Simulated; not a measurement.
H8SN2O4

The calculation's input:

```
crystal:
  lattice:
    - [7.6014344962, 0.0, 0.0]
    - [0.0, 6.6010881983, 0.0]
    - [0.0, 0.0, 10.7003628833]
  atoms:
    - { symbol: H, position: [0.8396675571, 0.25, 0.6202738995] }
    - { symbol: H, position: [0.1603324429, 0.75, 0.3797261005] }
    - { symbol: H, position: [0.3396675571, 0.25, 0.8797261005] }
    - { symbol: H, position: [0.6603324429, 0.75, 0.1202738995] }
    - { symbol: H, position: [0.6446813653, 0.25, 0.7022867895] }
    - { symbol: H, position: [0.3553186347, 0.75, 0.2977132105] }
    - { symbol: H, position: [0.1446813653, 0.25, 0.7977132105] }
    - { symbol: H, position: [0.8553186347, 0.75, 0.2022867895] }
    - { symbol: H, position: [0.6612916571, 0.1223979596, 0.5630379032] }
    - { symbol: H, position: [0.3387083429, 0.6223979596, 0.4369620968] }
    - { symbol: H, position: [0.1612916571, 0.3776020404, 0.9369620968] }
    - { symbol: H, position: [0.8387083429, 0.8776020404, 0.0630379032] }
    - { symbol: H, position: [0.3387083429, 0.8776020404, 0.4369620968] }
    - { symbol: H, position: [0.6612916571, 0.3776020404, 0.5630379032] }
    - { symbol: H, position: [0.8387083429, 0.6223979596, 0.0630379032] }
    - { symbol: H, position: [0.1612916571, 0.1223979596, 0.9369620968] }
    - { symbol: H, position: [-0.0354561427, 0.25, 0.3412767191] }
    - { symbol: H, position: [1.0354561427, 0.75, 0.6587232809] }
    - { symbol: H, position: [0.4645438573, 0.25, 0.1587232809] }
    - { symbol: H, position: [0.5354561427, 0.75, 0.8412767191] }
    - { symbol: H, position: [0.8097159491, 0.25, 0.2181412845] }
    - { symbol: H, position: [0.1902840509, 0.75, 0.7818587155] }
    - { symbol: H, position: [0.3097159491, 0.25, 0.2818587155] }
    - { symbol: H, position: [0.6902840509, 0.75, 0.7181412845] }
    - { symbol: H, position: [0.771171283, 0.1201595463, 0.3529255087] }
    - { symbol: H, position: [0.228828717, 0.6201595463, 0.6470744913] }
    - { symbol: H, position: [0.271171283, 0.3798404537, 0.1470744913] }
    - { symbol: H, position: [0.728828717, 0.8798404537, 0.8529255087] }
    - { symbol: H, position: [0.228828717, 0.8798404537, 0.6470744913] }
    - { symbol: H, position: [0.771171283, 0.3798404537, 0.3529255087] }
    - { symbol: H, position: [0.728828717, 0.6201595463, 0.8529255087] }
    - { symbol: H, position: [0.271171283, 0.1201595463, 0.1470744913] }
    - { symbol: S, position: [0.227594226, 0.25, 0.5480254063] }
    - { symbol: S, position: [0.772405774, 0.75, 0.4519745937] }
    - { symbol: S, position: [0.727594226, 0.25, 0.9519745937] }
    - { symbol: S, position: [0.272405774, 0.75, 0.0480254063] }
    - { symbol: "N", position: [0.701843413, 0.25, 0.6131007071] }
    - { symbol: "N", position: [0.298156587, 0.75, 0.3868992929] }
    - { symbol: "N", position: [0.201843413, 0.25, 0.8868992929] }
    - { symbol: "N", position: [0.798156587, 0.75, 0.1131007071] }
    - { symbol: "N", position: [0.8321229484, 0.25, 0.3144420309] }
    - { symbol: "N", position: [0.1678770516, 0.75, 0.6855579691] }
    - { symbol: "N", position: [0.3321229484, 0.25, 0.1855579691] }
    - { symbol: "N", position: [0.6678770516, 0.75, 0.8144420309] }
    - { symbol: O, position: [0.0732815488, 0.25, 0.6344753664] }
    - { symbol: O, position: [0.9267184512, 0.75, 0.3655246336] }
    - { symbol: O, position: [0.5732815488, 0.25, 0.8655246336] }
    - { symbol: O, position: [0.4267184512, 0.75, 0.1344753664] }
    - { symbol: O, position: [0.1689906741, 0.25, 0.4149726464] }
    - { symbol: O, position: [0.8310093259, 0.75, 0.5850273536] }
    - { symbol: O, position: [0.6689906741, 0.25, 0.0850273536] }
    - { symbol: O, position: [0.3310093259, 0.75, 0.9149726464] }
    - { symbol: O, position: [0.3367881814, 0.0658681099, 0.5715685826] }
    - { symbol: O, position: [0.6632118186, 0.5658681099, 0.4284314174] }
    - { symbol: O, position: [0.8367881814, 0.4341318901, 0.9284314174] }
    - { symbol: O, position: [0.1632118186, 0.9341318901, 0.0715685826] }
    - { symbol: O, position: [0.6632118186, 0.9341318901, 0.4284314174] }
    - { symbol: O, position: [0.3367881814, 0.4341318901, 0.5715685826] }
    - { symbol: O, position: [0.1632118186, 0.5658681099, 0.0715685826] }
    - { symbol: O, position: [0.8367881814, 0.0658681099, 0.9284314174] }
basis:
  ecutwfc: 420
kpoints:
  mp_grid: { grid: [4, 4, 2] }
hamiltonian:
  xc: pbesol
scf:
  occupations: { method: gaussian, width: 0.02 }
output:
  forces: true
  stress: true
  eigenvalues: true
  write_density: true
  write_potential: true
  elf: true
  volumetric_format: npy
relax:
  adjacent_minimum: "off"
  f_tol: 0.005
  max_steps: 80
  cell: { stress_tol: 0.05 }
```

Command:

```sh
dft run input.yaml --threads 8 --pin off --max-ram 22528MiB --backend cpu --events-out ev --progress --plain --runs-dir out
```

Below, planes, directions and counts refer to the conventional cell (a = 7.59 Å, b = 6.68 Å, c = 10.68 Å, α = 90.00°, β = 90.00°, γ = 90.00°).

The fields are those of the run's last geometry, not of the input's.

Space group Pnma.

Method: DFT PBEsol, scalar-relativistic, plane waves, PAW.

The density is the valence pseudo-density of a PAW calculation; it isn't the true density close to the nuclei.

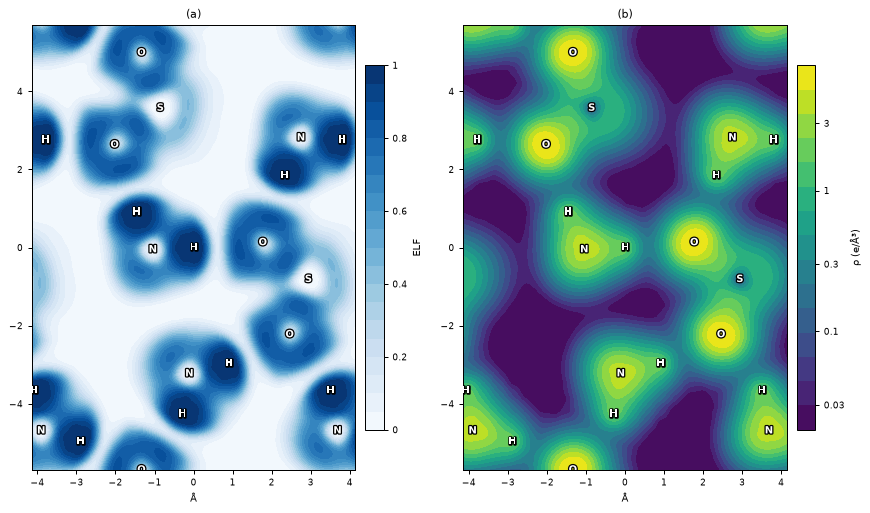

Figure 1. (a) electron localisation function; (b) valence charge density (pseudo) on the (010) plane of the conventional cell.

Q: Read the bonding off the picture.

A: The section cuts through H, S, N and O sites. N–H (1.05 Å): ρ at the midpoint is about 2.8 e/Å³; the ELF climbs to about 1 towards the hydrogen, as it does in any bond to H: an ordinary covalent bond to hydrogen. S–O (1.49 Å): ρ is about 2.2 e/Å³ halfway; the ELF peaks at about 0.85 between the atoms (a polar covalent bond). The density dies away to nearly zero in the voids.

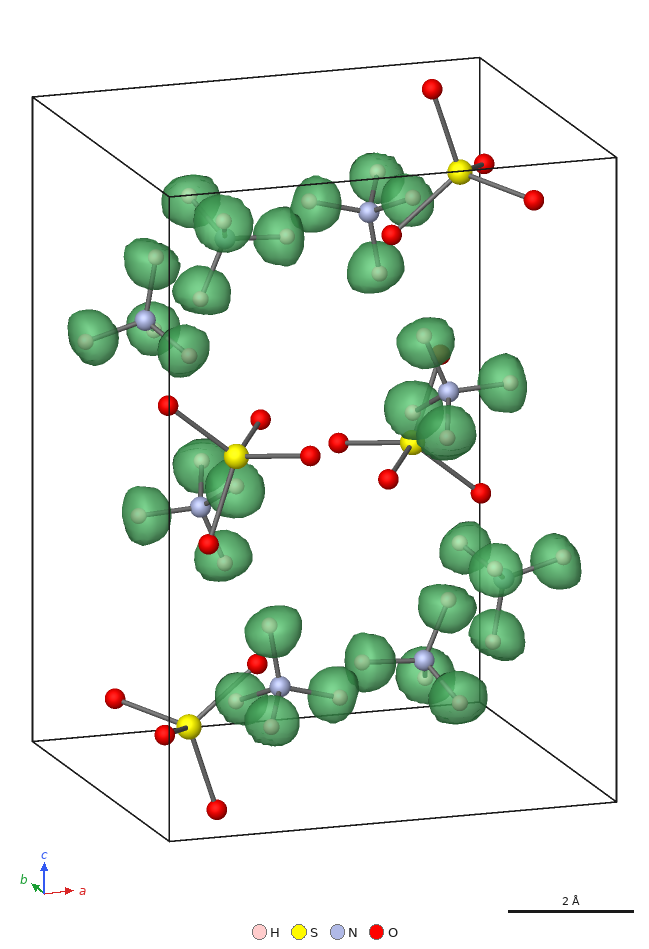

Figure 2. Isosurface of the electron localisation function at 0.9 (green), seen slightly off an axis. Only the valence region is drawn (cores and ρ < 0.01 e/Å³ removed). Sticks mark near contacts.

Q: What do the ELF domains correspond to?

A: At this value the surface marks out 32 regions around hydrogen nuclei, counted in one cell of 60 atoms. Any copies at cell faces, edges or corners count once. Along the contacts the grid gives the following. N–H (1.04 Å): the ELF climbs to about 1 towards the hydrogen (a covalent bond by its length).

Q: Metal or insulator at this level of theory?

A: It is gapped, with a Kohn–Sham gap of 5.1 eV at the computed k-points, an upper bound to the gap of this method.

The PBEsol cell relaxation behind this (60 atoms in its input) needed 11 min (wall time) on 8 threads of Intel Xeon at 2.5 GHz (Skylake/Cascade Lake), with a peak memory of 4 GiB. The host was shared, so the time is rough. The program was a development build.
